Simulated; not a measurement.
Input

```
crystal:
  lattice:
    - [4.538, 0.0, 0.0]
    - [0.0, -4.538, 0.0]
    - [0.0, 0.0, -4.538]
  atoms:
    - { symbol: B, position: [0.0, 0.5, 0.5] }
    - { symbol: B, position: [0.5, 0.0, 0.5] }
    - { symbol: B, position: [0.5, 0.5, 0.0] }
    - { symbol: B, position: [0.0, 0.0, 0.0] }
    - { symbol: P, position: [0.7404580718, 0.7595419282, 0.7595419282] }
    - { symbol: P, position: [0.25, 0.25, 0.75] }
    - { symbol: P, position: [0.25, 0.75, 0.25] }
    - { symbol: P, position: [0.75, 0.25, 0.25] }
basis:
  ecutwfc: 420
kpoints:
  mp_grid: { grid: [6, 6, 6] }
hamiltonian:
  xc: pbe
scf:
  occupations: { method: gaussian, width: 0.05 }
output:
  forces: true
  stress: true
  eigenvalues: true
  write_density: true
  write_potential: true
  elf: true
  volumetric_format: npy
```

Command:

```sh
dft run input.yaml --threads 2 --pin off --max-ram 5120MiB --backend cpu --events-out ev --progress --plain --runs-dir out
```

Below, planes, directions and counts refer to the conventional cell (a = 6.42 Å, b = 6.42 Å, c = 7.86 Å, α = 90.00°, β = 90.00°, γ = 120.00°).

Space group R3m; changed on purpose from its base cell (atom 5 (P) moved -0.075 A along Cartesian [1 1 1]); not relaxed (largest force 1.5 eV/Å).

The calculation used DFT PBE, scalar-relativistic, plane waves, PAW.

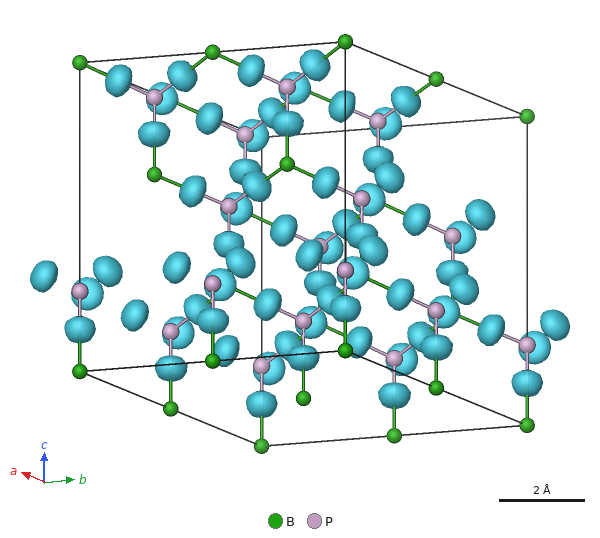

BP. Isosurface of the electron localisation function at 0.9 (cyan), seen at an oblique angle. Core shells and regions of very low density are left out. Sticks mark near contacts.

Core electrons are frozen (PAW), and the valence fields are smoothed inside the atomic spheres.

What do the ELF domains correspond to?

Answer. The ELF exceeds this value in 48 regions between bonded B–P atoms (shared pairs), counted in one cell of 24 atoms. Regions shared between cells count once.

Values along the shortest contacts:
B–P (1.94 Å): the ELF peaks at about 0.95 between the atoms, as expected for a shared electron pair. B–P (2.04 Å): the ELF peaks at about 0.95 between the atoms: localised, covalent bonding.

Does the calculation give a band gap?

Answer. It is gapped, with a Kohn–Sham gap of 1.0 eV on the k-point mesh (the band edges may lie off the mesh, which would make the gap smaller).

The PBE single point behind this (8 atoms in its input) took 4.2 s on 2 threads of Arm Neoverse V2, with a peak memory of 0.34 GiB. The host was shared, and the program was a development build.
